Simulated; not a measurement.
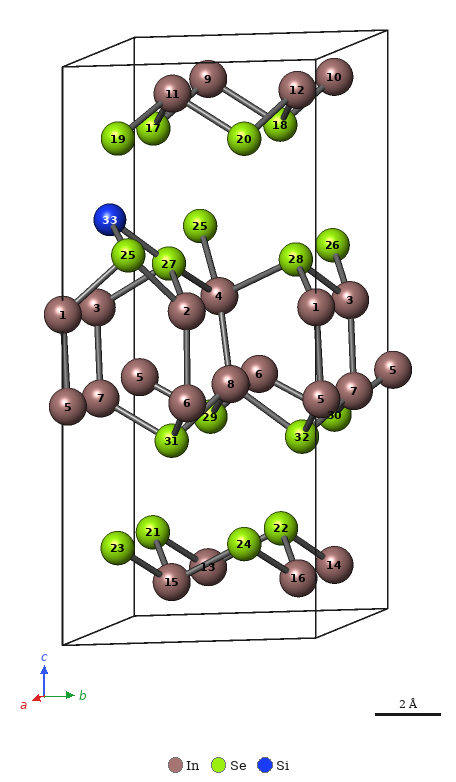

Figure 1. The structure (ball-and-stick view of the cell of the calculation, seen slightly off an axis; atoms are numbered from 1 in the order of the input). An atom can appear more than once, as a periodic image. Near neighbours in the periodic cell (some may lie outside the picture): In has 1 In at 2.81 to 2.96 Å and 3 Se at 2.63 to 3.11 Å; Se has 3 In at 2.63 to 2.85 Å; Se has 3 In at 2.72 to 3.11 Å and 1 Si at 2.48 to 2.56 Å; Si has 3 Se at 2.48 to 2.56 Å.

Single-point calculation, with input and output: In16SiSe16 (part 1 of 2)

- system: In16SiSe16 (defect cell, 33 atoms in the cell)
- method: DFT PBE, scalar-relativistic, plane waves, PAW, spin-polarised

The structure derives from a Materials Project entry. Figures and captions count atoms from 1; the log counts them from 0 in places.

**The input**
```yaml
crystal:
  lattice:
    - [8.094659, 0.0, 0.0]
    - [-4.047329, 7.01018, 0.0]
    - [0.0, 0.0, 18.052065]
  atoms:
    - { symbol: In, position: [-0.0453015942, -0.0115801294, 0.5695022994] }
    - { symbol: In, position: [-0.0474123115, 0.4768271723, 0.5690170027] }
    - { symbol: In, position: [0.4470017253, -0.0216940133, 0.5561889761] }
    - { symbol: In, position: [0.3649119154, 0.4388992995, 0.56586753] }
    - { symbol: In, position: [0.0070346146, 0.0232984067, 0.4128309906] }
    - { symbol: In, position: [0.0083967215, 0.494729736, 0.4125849409] }
    - { symbol: In, position: [0.508278003, 0.0105572468, 0.401773932] }
    - { symbol: In, position: [0.5730273133, 0.5420034186, 0.4232105269] }
    - { symbol: In, position: [0.2092629604, 0.3508553031, 0.9344858808] }
    - { symbol: In, position: [0.1969843319, 0.8450087359, 0.9311261831] }
    - { symbol: In, position: [0.6927725953, 0.3471347954, 0.9337906877] }
    - { symbol: In, position: [0.6932854298, 0.8402104763, 0.9339473003] }
    - { symbol: In, position: [0.2010920792, 0.3481477975, 0.0900871368] }
    - { symbol: In, position: [0.1959146973, 0.8452736436, 0.0874627128] }
    - { symbol: In, position: [0.6951200837, 0.3444561942, 0.0895114754] }
    - { symbol: In, position: [0.6945871552, 0.8443092537, 0.0896788487] }
    - { symbol: Se, position: [0.3646278255, 0.17846592, 0.8590100066] }
    - { symbol: Se, position: [0.3647947738, 0.6790941838, 0.8592799171] }
    - { symbol: Se, position: [0.8690716227, 0.1817230634, 0.8671601251] }
    - { symbol: Se, position: [0.8618023409, 0.6779544639, 0.8601463722] }
    - { symbol: Se, position: [0.3622655057, 0.1757982088, 0.1608752663] }
    - { symbol: Se, position: [0.3619419625, 0.6811582065, 0.1611853273] }
    - { symbol: Se, position: [0.8650600334, 0.1794889552, 0.1590197748] }
    - { symbol: Se, position: [0.8632946249, 0.6786485814, 0.1595148039] }
    - { symbol: Se, position: [0.0140107612, 0.263434982, 0.6715603213] }
    - { symbol: Se, position: [0.1265152453, 0.8183768638, 0.636905181] }
    - { symbol: Se, position: [0.6050182129, 0.3079902334, 0.6361310771] }
    - { symbol: Se, position: [0.6072727965, 0.8095126214, 0.636819131] }
    - { symbol: Se, position: [0.2119578826, 0.3604799021, 0.3507798462] }
    - { symbol: Se, position: [0.158440048, 0.8348290373, 0.3454962902] }
    - { symbol: Se, position: [0.6879651748, 0.342381167, 0.3336450767] }
    - { symbol: Se, position: [0.686763347, 0.8565193576, 0.3339582244] }
    - { symbol: Si, position: [0.6811914854, 0.0965575301, 0.7183000255] }
magnetization:
  spin_polarized: true
basis:
  ecutwfc: 420
  fft_grid_basis: typed
kpoints:
  mp_grid: { grid: [3, 3, 1] }
hamiltonian:
  xc: pbe
  pseudopotentials: { kind: paw }
scf:
  occupations: { method: gaussian, width: 0.05 }
  n_extra_bands: 13
output:
  forces: true
  stress: false
  eigenvalues: true
  bader: false
  write_density: false
  volumetric_format: npy
  populations: true
  band_densities:
    - { e_range: [-0.8, -0.19] }
    - { e_range: [0.18, 0.79] }
    - { e_range: [-0.47, -0.17] }
  dos:
    e_range: [-30, 8]
    de: 0.02
    method: { smearing: { sigma: 0.03, scheme: gaussian } }
    projected: { site_lists: { In: [In], Se: [Se], Si: [Si] } }
checkpoint:
  read: start.run
  write: ck
  compress: false
  write_wavefunctions: false
  write_every: 100000
```

Run on 4 threads of Arm Neoverse V1, 24 GiB of memory available, shared host.

Run as:
```bash
dft run input.yaml --threads 4 --pin off --max-ram 10240MiB --backend cpu --events-out ev --progress --plain --runs-dir out
```

**The program's output**
```
Warning: checkpoint.read: spin seed differs: saved 91182de9a0f5…, current d17f59e721c1…; the loaded state replaces the seed-built initial guess (but the starting_ns of a DFT+U solve that opens without the state's occupation matrices), so the run may converge into the producing seed's basin, or, where the symmetry group that follows from this deck's starting moments and starting_ns does not hold the saved magnetisation, lose that magnetisation at its first build. Where atoms have moved since the state was saved, this difference can also decide whether moments are moved with them. A self-consistent run of this deck without the state starts from its starting moments and, under a DFT+U term, its starting_ns
scf.n_extra_bands = 13 over 234 filled bands (N_el = 468.0): the run solves 247 bands
Engine: dft, aarch64-unknown-linux-gnu
Pseudopotentials: kind: paw
Pseudopotential: In, paw, valence charge 13, recommended cutoff 420 eV (normal), In.paw
Pseudopotential: Se, paw, valence charge 16, recommended cutoff 420 eV (normal), Se.paw
Pseudopotential: Si, paw, valence charge 4, recommended cutoff 420 eV (normal), Si.paw
Functional definition: PBE
  parameter kappa = 0.804
  parameter beta = 0.06672455060314922
  exchange = pbe_x(kappa = kappa, mu = beta*pi^2/3)
  correlation = pbe_c(beta = beta)
Crystal: 33 atoms, lattice volume = 1024.365 Å³
Basis set: ecut = 420 eV, 20083 PW (Γ), exchange–correlation on 120×120×250 points (8 copies of the dense FFT grid, shifted against one another)
Bands: 247, of which v1, the nominal top of the filled ones, is band 234 counted from 1 (233 counted from 0)
Symmetry: 1 space group operations
Space group: P1 (ITA 1), of the structure as read, at distance tolerance 1.0e-4 Å
k-points: 5 of 9 (time reversal used)
Non-local potential: In, projectors of the file, l = 0: 2, l = 1: 2, l = 2: 2, l = 3: 2
Non-local potential: Se, projectors of the file, l = 0: 2, l = 1: 2, l = 2: 3, l = 3: 1
Non-local potential: Si, projectors of the file, l = 0: 2, l = 1: 2, l = 2: 2
PAW form: soft (Blöchl's): semilocal exchange-correlation on the pseudo side does not see the compensation charge
PAW one-centre angular grid: In, 590 points (default); XC on 64 Gauss nodes
PAW one-centre angular grid: Se, 590 points (default); XC on 64 Gauss nodes
PAW one-centre angular grid: Si, 110 points (default); XC on 64 Gauss nodes
Initial density: read from a saved state, or passed on in memory by an earlier SCF of this step, an earlier step, the calling program or the single point that the run made first
Stability of the state it starts from, as read at its close in the collinear treatment: not read negative (Ritz values of 1 − χ₀K, real part plus size of imaginary part, from 0.93 to 0.95, by its mixing steps under no symmetry); its run was given moments
Initial wavefunctions: pseudopotential atomic-orbital guess
Functional: x = pbe(κ = 0.804, μ = 0.2195149727645171), c = pbe(β = 0.06672455060314922)
iter 1 solved again at ethr=1.16e-8 eV; its pass at ethr=3.10e-3 eV (dr2=5.41e-5 eV) is discarded
SCF iter   1: F=—  HF=-177720.635794 eV  |F-HF|=—  |Δ(HF+E_count)|=         —  Δρ=6.98e-7 (↑6.98e-7 ↓6.53e-7)  dr2=4.08e-8  dr2_m=2.20e-10  M=-0.000 μB ∫|m|=0.000 μB  β_m=0.30  ethr=1.16e-8  ⟨swp⟩=4.0  Hψ=18544  notcnv=0
preconditioner: auto → Resta (q_TF=auto, 2.394 Å⁻¹)  ε∞=4.0  [insulator: Δε(μ)=0.390 eV  Ē_g=11.783 eV  σ=0.050 eV  W_gap=1.00  n_scr=222 (ndim 8)  ℏωp=20.4 eV  f_vac=0.123  D(μ)=0.00/eV (n_scr^D=0)  ε∞_Penn≈4.0]
spin=Collinear: Resta preconditioning applied to the charge; magnetization (m = ρ↑ − ρ↓) channel mixes plain (no charge-response kernel on spin).
SCF iter   2: F=-177720.635794 eV  HF=-177720.635794 eV  |F-HF|=2.92e-8  |Δ(HF+E_count)|=   5.76e-9  Δρ=4.89e-7 (↑4.89e-7 ↓4.68e-7)  dr2=1.76e-8  dr2_m=1.35e-10  M=0.000 μB ∫|m|=0.000 μB  ethr=8.71e-12  ⟨swp⟩=6.0  Hψ=9906  notcnv=0
SCF 1 converged in 2 iterations: F = -177720.635794 eV  dr2 = 1.76e-8
  greatest PAW one-centre occupation: 1.000 electrons in one spin orbital (limit 2), on the Se atom at site 24 (counted from 0), in its partial waves of l = 2
NSCF: frozen V_eff on 5 k-points
SCF converged after 2 iterations
Magnetization: 0.0000 μB (234.0000 up, 234.0000 down)
Absolute magnetization: 0.0000 μB (∫|ρ↑−ρ↓|, with the PAW one-centre terms)
Spin contamination: 0.0000 ħ² per cell (⟨S²⟩ above its minimum at these occupations)
Per-site moments (μB) at R_I (Å): [(6.19779643915306e-8, 1.1086790013400922), (6.527428622442078e-8, 1.109567211074343), (2.769831900231426e-7, 1.1045951528416764), (6.119547569594986e-7, 1.2074890634971134), (-9.815032066702706e-9, 1.0857706185198683), (-8.621198912068804e-9, 1.0860174445601547), (1.7502889683189848e-8, 1.0863685140374428), (1.4000574402038272e-7, 1.1357797544392276), (1.5155003487989282e-7, 1.102246157454219), (-1.1179171947145318e-8, 1.1034147264348733), (1.617188126655613e-7, 1.1003290841560507), (1.6351679546796868e-7, 1.10070794414083), (4.8684005351338484e-9, 1.0989517587724627), (-1.9752898829293184e-8, 1.1010751978012128), (2.226864441889132e-8, 1.098017159495368), (2.3462080709011394e-8, 1.0978794659833921), (-5.306850613289399e-8, 1.1003290841560507), (-5.0517648639857466e-8, 1.10070794414083), (-2.171628452635414e-6, 1.1041189706703178), (-2.2894118546798517e-8, 1.10273355383493), (1.5957041440346796e-7, 1.0992571891021456), (1.5560097834721473e-7, 1.0990710680440055), (-8.191904665712274e-8, 1.0981199525393393), (1.4081246356826187e-7, 1.0978794659833921), (1.8772753860458182e-6, 1.0234148380376213), (-1.0594968226920842e-7, 1.1045951528416764), (-7.563704060260147e-7, 1.0569072545181377), (-6.931908283176772e-7, 1.0541032360883316), (5.141464397645408e-7, 1.0857706185198683), (2.2512043564888908e-7, 1.0949952979604856), (1.9725661184835521e-7, 1.0863685140374428), (1.996724580685641e-7, 1.0868629722579617), (-3.765203944184516e-6, 1.0234148380376213)]
Free energy (F): -177720.635794 eV
Harris-Foulkes:  -177720.635794 eV  (|F-HF|=2.92e-8)
Internal energy: -177720.635794 eV  (E = F + TS)
E sigma→0 (E₀):  -177720.635794 eV
Fermi energy:    6.805109 eV
--- Per-component energies (eV) ---
  E_band       = -7658.187752
  E_kinetic    = 5805.739046
  E_local      = -67303.620635  (includes V_loc(G=0)·N_el)
  E_nonlocal   = -3631.136250
  E_hartree    = 31006.456360
  E_xc         = -5161.346947
  E_vxc        = -3196.732608  (∫ρ·V_xc dr)
  E_paw        = -97566.947829  (= ΣΔE_a)
  E_vpaw       = -1345.342226  (= ΣTr[D̂ρ^β])
  E_aug_tail   = -0.009165  (compensation charges beyond the density's cutoff)
  E_ewald      = -40869.770374
  E_smearing   = -0.000000  (= −TS)
  E_closure    = -0.000000  (closes the sum)
  Σ components = -177720.635794   (vs F -177720.635794, Δ=0.00e0)
--- Forces (eV/Å), atoms counted from 1 ---
  atom   1  In    -0.00773872    -0.01741882    -0.01568418
  atom   2  In    -0.01398030     0.00792027    -0.00333698
  atom   3  In    -0.00340432     0.00261141    -0.00608695
  atom   4  In     0.00477311     0.00563238    -0.02721789
  atom   5  In    -0.00202457     0.02144125     0.00538808
  atom   6  In     0.00929148    -0.01439027    -0.00401647
  atom   7  In     0.00385947    -0.01079935    -0.01008159
  atom   8  In    -0.00159939    -0.00473217     0.00399692
  atom   9  In    -0.00831036     0.00272507     0.00400753
  atom  10  In     0.00452207     0.00058513    -0.00620245
  atom  11  In     0.01231368     0.00177344     0.00787141
  atom  12  In     0.00231002     0.00102535     0.00072820
  atom  13  In     0.00465861    -0.00445788     0.00231411
  atom  14  In    -0.00199787     0.00132585     0.00183931
  atom  15  In    -0.00637953     0.00291507     0.00031356
  atom  16  In     0.00320391     0.00075614    -0.00244742
  atom  17  Se     0.00218789     0.00094217     0.00748427
  atom  18  Se    -0.00124812     0.01201933     0.00344966
  atom  19  Se    -0.00389408    -0.02058951    -0.01204520
  atom  20  Se     0.00833470     0.00709215     0.00744307
  atom  21  Se    -0.00141760    -0.00368425    -0.00239151
  atom  22  Se     0.00030293    -0.00335773    -0.01012011
  atom  23  Se    -0.00179779     0.00811414    -0.00822937
  atom  24  Se     0.00204880     0.00322485    -0.00476350
  atom  25  Se     0.00675655     0.00829198     0.00333352
  atom  26  Se     0.01452860     0.00515357     0.00281977
  atom  27  Se     0.01564600    -0.00383558     0.00247149
  atom  28  Se    -0.01526001     0.00179168    -0.00456356
  atom  29  Se     0.00023399     0.01562113    -0.00698299
  atom  30  Se     0.00215653    -0.00510222     0.02187101
  atom  31  Se    -0.01682829    -0.01786058     0.02803827
  atom  32  Se    -0.01314358    -0.00984074     0.01770290
  atom  33  Si     0.00188405     0.00510032     0.00311482
  max |Σ_I F_I| component: 1.77e-5 eV/Å
--- Band table (eV; the first three rows and the last of 10) ---
```

Cost: the run behind this (33 atoms in its input, 2 SCF iterations) took 6.2 min on 4 threads of Arm Neoverse V1. The machine was shared, and the program was a development build.
